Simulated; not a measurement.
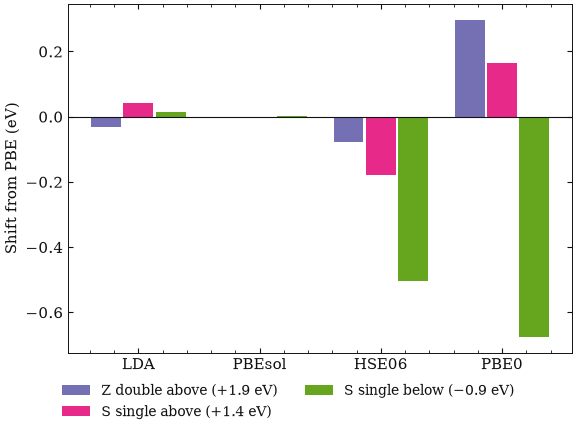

Levels near the Fermi level of Ge, space group Cmcm, close to P6_3/mmc, 2 atoms in the primitive cell (a = 2.99 Å, b = 2.99 Å, c = 4.73 Å, α = 90.00°, β = 90.00°, γ = 120.33°), a metal, by five methods on one cell, as shifts from PBE. Each level is counted from the Fermi level of its run and named by k point, degeneracy (spin aside) and side; the legend gives its PBE energy. In reduced coordinates of the cell that was run, Z is (0, 0, 0.5) and S is (0, 0.5, 0). The cell is at 4 GPa in PBE.

Q: Which method departs most from PBE, and how?

A: PBE0: it moves Z double above by +0.30 eV, S single above by +0.17 eV and S single below by −0.68 eV. Exact exchange pushes filled levels down from the Fermi level and so widens the occupied bands.

| method | Z double above (eV) | S single above (eV) | S single below (eV) |
| --- | --- | --- | --- |
| LDA | 1.86 | 1.49 | −0.86 |
| PBE | 1.89 | 1.45 | −0.87 |
| PBEsol | 1.89 | 1.44 | −0.87 |
| HSE06 | 1.81 | 1.27 | −1.38 |
| PBE0 | 2.19 | 1.61 | −1.55 |

Settings. LDA: built-in PAW, 10×10×6 k mesh, 420 eV cutoff, Fermi-Dirac smearing of 0.05 eV. PBE: built-in PAW, 10×10×6 k mesh, 420 eV cutoff, Fermi-Dirac smearing of 0.05 eV. PBEsol: built-in PAW, 10×10×6 k mesh, 420 eV cutoff, Fermi-Dirac smearing of 0.05 eV. HSE06: built-in PAW, 6×6×4 k mesh, 420 eV cutoff, Fermi-Dirac smearing of 0.05 eV. PBE0: built-in PAW, 8×8×4 k mesh, 420 eV cutoff, Fermi-Dirac smearing of 0.05 eV. No run carries moments or holds spin-orbit coupling.

This isn't the form of Ge at room conditions, which is diamond. LDA, PBEsol, HSE06 and PBE0: the PAW data sets were made with another functional. HSE06: the k mesh is coarse, so the values aren't converged, least of all with exact exchange. PBE0: the k mesh is thin for exact exchange. PBE0: unscreened exact exchange wrongly thins out the states at the Fermi level of a metal. The meshes or smearings differ, which moves the Fermi levels.

Wall-clock times with 2 atoms in the input: PBE single point, 1.4 s on 2 threads; LDA single point, 2.5 s on 2 threads; PBEsol band structure, 3.5 s on 2 threads; HSE06 single point, 25 s on one NVIDIA H100 GPU, with 2 threads; PBE0 single point, 48 s on one NVIDIA H100 GPU, with 2 threads. They ran on 2 threads of various AMD EPYC, Arm Neoverse and Intel Xeon processors, plus one NVIDIA H100 GPU for 2 of the runs. This isn't a like-for-like benchmark. The hosts were shared, so the times are rough. The program was a development build.
